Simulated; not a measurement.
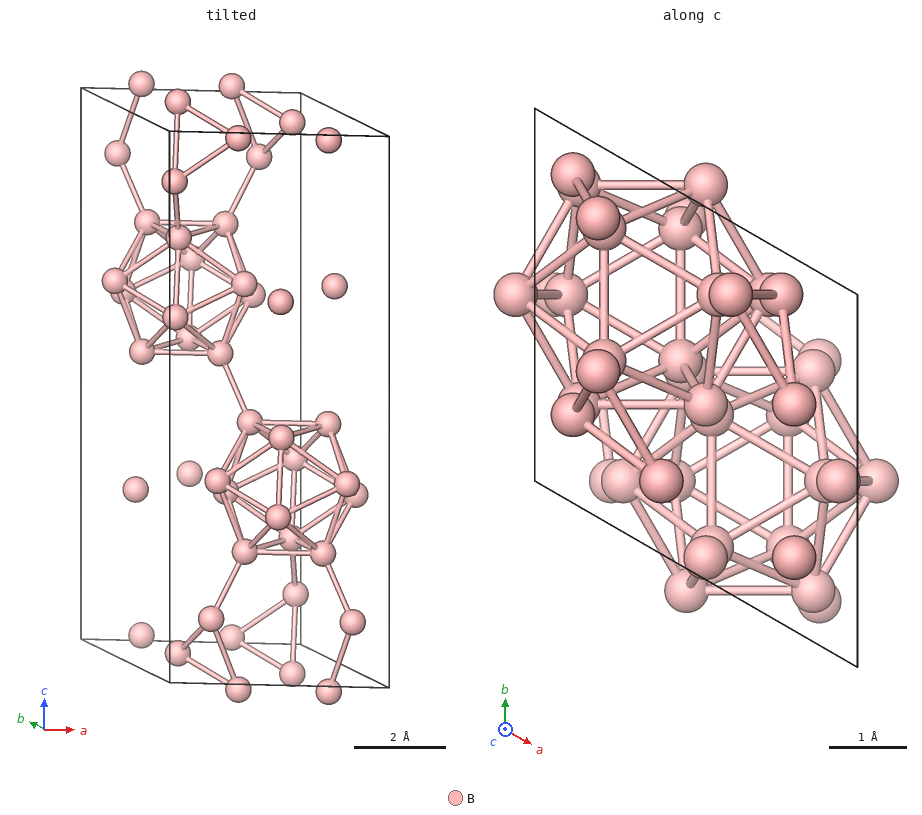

A ball-and-stick rendering, viewed slightly off an axis and along the c axis. Thin lines show the conventional unit cell, with boundary atoms drawn in all their periodic places.

B, space group R-3m (No. 166), a = 4.899 Å, b = 4.899 Å, c = 12.514 Å, α = 90.00°, β = 90.00°, γ = 120.00°. The model was built from a structure listed in the Materials Project. Earlier steps of the study may have refined or changed the cell and positions. It was run through an electronic-structure code as a DFT input.

This one geometry was computed with an electronic-structure code (DFT, plane waves, PAW) at four levels of theory: PBE, r2SCAN, HSE06 and PBE0. It was relaxed beforehand with r2SCAN.

Which level gives the highest pressure at this volume, and what does that say about its equilibrium volume?

Highest: PBE (1.0 GPa), which points to the largest equilibrium volume. Lowest, with the smallest volume: HSE06 (-2.2 GPa) and PBE0 (-2.3 GPa). Levels within 0.5 GPa of each other can't be told apart.

How does the band gap change with the level of theory?

PBE: a gap of 1.55 eV, indirect; r2SCAN: a gap of 1.60 eV, indirect; HSE06: a gap of 2.10 eV, indirect; PBE0: a gap of 2.77 eV, indirect.

Collect the results in a table.

| level | cutoff (eV) | k-mesh of the run's cell | gap (eV) | pressure (GPa) |
| --- | --- | --- | --- | --- |
| PBE | 420 | 6×6×6 | 1.55 | 1.0 |
| r2SCAN | 500 | 6×6×6 | 1.60 | 0.0 |
| HSE06 | 420 | 4×4×4 | 2.10 | -2.2 |
| PBE0 | 420 | 4×4×4 | 2.77 | -2.3 |

Gaps are taken on the k-mesh, the band path or extra points of each run.

Wall-clock times with 12 atoms in the input: r2SCAN single point, 19 s; PBE band structure, 20 s; PBE0 single point, 23 s; HSE06 single point, 52 s. They ran on one NVIDIA H100 GPU, with 2 threads of AMD EPYC 7R13 (Zen 3). The times give a sense of scale, and aren't a controlled comparison. The hosts were shared with other jobs. The program was a development build.
